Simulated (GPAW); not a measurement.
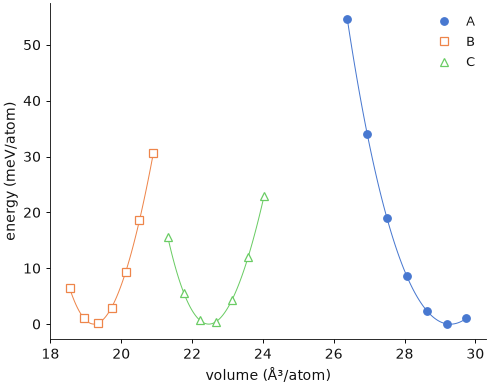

The figure shows the energy against volume, with one curve for each compound, for AlAs, HgSe and ZnS (all in space group F-43m (No. 216)). The labels are replaced by letters.

How it was computed, with GPAW 26.7.0: PAW DFT in plane waves, on a grid or in atomic orbitals, no spin polarisation; energies at scaled volumes of the given cell, shape and fractions fixed, counted from the fit's minimum, third-order Birch-Murnaghan fit. Level: revPBE with D3(BJ).

| setting | value |
| --- | --- |
| occupations | Fermi–Dirac |
| smearing width | 0.05 eV |
| potentials | GPAW PAW data sets (gpaw data 1.2.1) |
| wave cutoff | 600 eV |

Which letter stands for which compound?

Answer. A: HgSe; B: ZnS; C: AlAs.

Caveats: spin-orbit coupling left out, heavy elements (HgSe).

Cost: 3 timed runs behind this (revPBE+D3(BJ) equation of state; inputs of 2 atoms) needed 36 to 88 s of wall time each, on one thread of Arm Neoverse V1 or Intel Xeon 6975P-C (Granite Rapids). The hosts were shared with other jobs.
